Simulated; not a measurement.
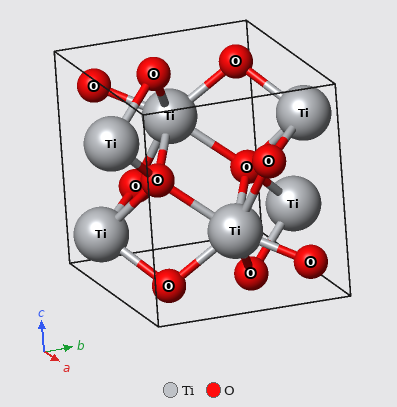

View slightly off an axis, drawn as a ball-and-stick model. One conventional unit cell is framed, with atoms on its boundary repeated.

Cell constants: a = 4.739 Å, b = 4.859 Å, c = 4.950 Å, α = 90.00°, β = 99.58°, γ = 90.00°.

Formula?

Answer. TiO2. The cell holds 4 Ti, 8 O, counting shared atoms by their share.

Space group?

Answer. P2_1/c (No. 14), with Ti on 4e, O on 4e and O on 4e.

Does the bonding give isolated units, chains, sheets or a framework?

Answer. The bonds build a three-dimensional framework.

Its origin is a structure listed in the Materials Project. It was relaxed at fixed volume with DFT PBE, scalar-relativistic, plane waves, PAW.

At this level of theory the cell isn't at rest (compressed, at 11 GPa), so its distances can differ from those at equilibrium, the more so the softer the solid.

Timing: the PBE fixed-volume relaxation behind this (12 atoms in its input) took 2.1 min on 2 threads of Arm Neoverse V2, with a peak memory of 0.68 GiB. The host was shared, so the time is rough. The program was a development build.
